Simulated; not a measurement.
A series of calculations on MgSi₃₂

**1. Relaxation**

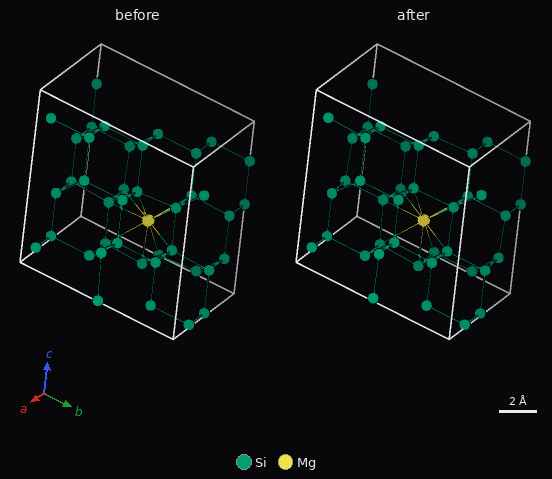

The structure of a defect cell of composition MgSi32 before (left) and after (right) a relaxation, at one scale.

Style: ball-and-stick. Shown: the cell of the calculation (origin shifted), slightly off an axis.

Case: Mg interstitial, charge +0, atoms relaxed at the host's cell.

These are results of DFT r2SCAN, scalar-relativistic, plane waves, PAW, not measurements.

Input file:
```yaml
crystal:
  lattice:
    - [-5.44370238, 5.44370238, -5.44370238]
    - [-5.44370238, -5.44370238, 5.44370238]
    - [5.44370238, 5.44370238, 5.44370238]
  atoms:
    - { symbol: Si, position: [-0.0006908244, -0.0044754961, 0.7448901897] }
    - { symbol: Si, position: [0.75, 0.25, 0.75] }
    - { symbol: Si, position: [0.7308789566, -0.0132227787, -0.000690886] }
    - { symbol: Si, position: [0.5, 0.5, 0.75] }
    - { symbol: Si, position: [0.5, 0.25, 0.0] }
    - { symbol: Si, position: [0.5, 0.0, 0.25] }
    - { symbol: Si, position: [0.25, 0.75, 0.75] }
    - { symbol: Si, position: [0.25, 0.5, 0.0] }
    - { symbol: Si, position: [0.2436380888, 0.2487294695, 0.2475807657] }
    - { symbol: Si, position: [0.25, 0.0, 0.5] }
    - { symbol: Si, position: [0.0135232143, 0.7509148973, -0.0043072441] }
    - { symbol: Si, position: [0.0, 0.5, 0.25] }
    - { symbol: Si, position: [0.0, 0.25, 0.5] }
    - { symbol: Si, position: [0.75, 0.75, 0.25] }
    - { symbol: Si, position: [0.75, 0.5, 0.5] }
    - { symbol: Si, position: [0.5, 0.75, 0.5] }
    - { symbol: Si, position: [0.0, 0.0, 0.5] }
    - { symbol: Si, position: [0.75, 0.25, 0.5] }
    - { symbol: Si, position: [0.7476278606, 0.0062861453, 0.7342057913] }
    - { symbol: Si, position: [0.5, 0.5, 0.5] }
    - { symbol: Si, position: [0.5, 0.25, 0.75] }
    - { symbol: Si, position: [0.5, 0.0, 0.0] }
    - { symbol: Si, position: [0.25, 0.75, 0.5] }
    - { symbol: Si, position: [0.25, 0.5, 0.75] }
    - { symbol: Si, position: [0.2372634941, 0.2513579008, 0.000700925] }
    - { symbol: Si, position: [0.2441640459, -0.0029064573, 0.2285343335] }
    - { symbol: Si, position: [0.0123408289, 0.7584394906, 0.7594329298] }
    - { symbol: Si, position: [0.0, 0.5, 0.0] }
    - { symbol: Si, position: [0.0027660307, 0.2521409316, 0.2564373125] }
    - { symbol: Si, position: [0.7562530895, 0.7456368701, 0.0005436355] }
    - { symbol: Si, position: [0.75, 0.5, 0.25] }
    - { symbol: Si, position: [0.5, 0.75, 0.25] }
    - { symbol: Mg, position: [0.0026959325, 0.0040967354, 0.0009686428] }
  host:
    lattice:
      - [0.0, 2.72185119, 2.72185119]
      - [2.72185119, 0.0, 2.72185119]
      - [2.72185119, 2.72185119, 0.0]
    atoms:
      - { symbol: Si, position: [0.75, 0.75, 0.75] }
      - { symbol: Si, position: [0.5, 0.5, 0.5] }
basis:
  ecutwfc: 500
  xc_grid: 3
kpoints:
  mp_grid: { grid: [2, 2, 2], shift: [0.5, 0.5, 0.5] }
hamiltonian:
  xc: r2scan
scf:
  occupations: { method: gaussian, width: 0.01 }
output:
  forces: true
  stress: false
  eigenvalues: true
  charged_corrections:
    defect_position: [0.0, 0.0, 0.0]
    epsilon: [[11.7104, 0.0, 0.0], [0.0, 11.7104, 0.0], [0.0, 0.0, 11.7104]]
  write_density: true
  write_potential: true
  elf: true
  volumetric_format: npy
relax:
  adjacent_minimum: "off"
  f_tol: 0.025
  max_steps: 45
```

Run as
```bash
dft run input.yaml --threads 8 --pin off --max-ram 20480MiB --backend cpu --events-out ev --progress --plain --runs-dir out
```

Summarise the run.

The largest move is that of Si26, 0.20 Å roughly along [1 0 3]. Largest moves by element: Si 0.20 Å, Mg 0.03 Å. The cell doesn't change. Near-neighbour distances that change, for instance: Si9–Mg33 2.302 → 2.499 Å, Si10–Si26 2.533 → 2.339 Å, Si3–Si19 2.619 → 2.426 Å, Si11–Si26 2.234 → 2.426 Å. Bond angles that change, for instance: Si28–Si11–Si30 104.4° → 112.0°, Si19–Si1–Si27 114.2° → 106.8°, Si1–Si19–Si3 107.2° → 114.5°. After 3 accepted moves (4 points after the start) the energy has fallen by 1.457 eV per cell of the calculation. Largest force component: 2.4 eV/Å at the start, 0.0025 eV/Å at the end. 1 step only repeated the SCF at the same geometry.

**2. Relaxation**

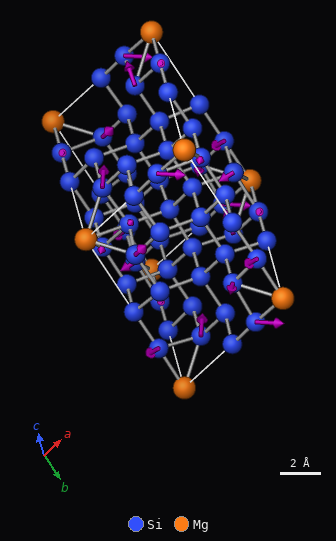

A relaxation of a defect cell of composition MgSi32 (cell charge +2). The starting structure is drawn; purple arrows show the displacements, 30 times their true length.

The picture is a ball-and-stick view of the cell of the calculation, seen from a free direction.

Case: Mg interstitial, charge +2, atoms relaxed at the host's cell.

Method: DFT r2SCAN, scalar-relativistic, plane waves, PAW. (plane-wave cutoff 500 eV; k-point mesh 2 × 2 × 2; occupations gaussian; smearing width 0.01 eV; mesh shifted by (0.5, 0.5, 0.5); no spin polarisation; atoms relaxed in a fixed cell; force threshold 0.025 eV/Å; at most 45 steps)

> Atoms of which element are displaced furthest, and by how much?

Silicon: up to 0.057 Å, against 0.010 Å for magnesium.

> Describe the change and its energy.

Over 2 accepted moves (3 points after the start) the energy falls by 0.102 eV per cell of the calculation. Largest force component: 0.86 eV/Å at the start, 0.005 eV/Å at the end. 1 step only repeated the SCF at the same geometry. The largest move is that of a Si atom, 0.057 Å along [3 2 0]. By element the largest moves are Si 0.057 Å, Mg 0.010 Å. The cell doesn't change. Some distances before and after: Si–Si 2.509 → 2.431 Å, Si–Si 2.394 → 2.342 Å, Mg–Si 2.543 → 2.496 Å, Si–Si 2.475 → 2.431 Å. Bond angles that change, for instance: Si–Si–Si 114.3° → 111.8°, Si–Si–Si 105.8° → 108.1°, Si–Si–Mg 126.8° → 124.8°.

Limits of the set-up: the cell is charged, on a uniform background, and energies carry no finite-size correction.

**3. Defect**

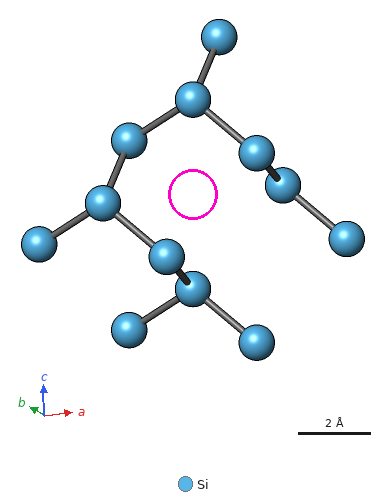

Perfect Si. Style: ball-and-stick. Shown: the atoms within 4.6 Å of one point, in a slice 3.4 Å thick across the line of sight, slightly off an axis.

Computed with an electronic-structure code, DFT r2SCAN, scalar-relativistic, plane waves, PAW. Set-up: plane-wave cutoff 500 eV; k-point mesh 2 × 2 × 2; occupations gaussian; smearing width 0.01 eV; mesh shifted by (0.5, 0.5, 0.5); no spin polarisation. The cell is small and the k-mesh coarse, so the numbers are rough. The axes drawn are those of the host's conventional cell.

An extra magnesium atom is put between the host's atoms (an interstitial) at the ringed place, in charge state 0. The supercell has 32 sites, and the atoms are relaxed at the host's cell.

Question: Predict the relaxed surroundings of the defect.

Answer: The Mg atom starts at a place that has, in the undisturbed host, about 10 Si at 2.36 to 2.72 Å around it and ends with 10 Si at 2.50 to 2.76 Å. Of the host's atoms, a silicon atom moves furthest from its site, by 0.14 Å.

The relaxed defect, seen from the same direction:

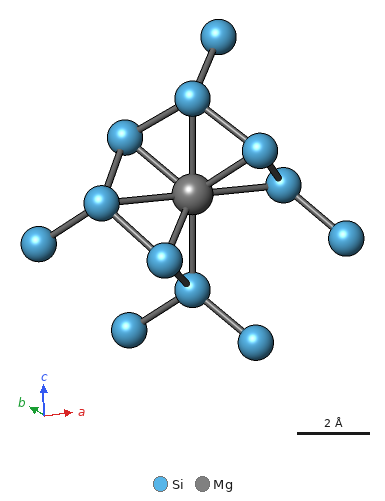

Wall time of the runs, where recorded: r2SCAN single point (32 atoms), 13 s; r2SCAN relaxation (2 runs, 33 atoms), 74 s to 1.9 min each. They ran on 8 threads of AMD EPYC (Zen 3). Each time covers all that its run computed. The machines were shared, and the program was a development build.
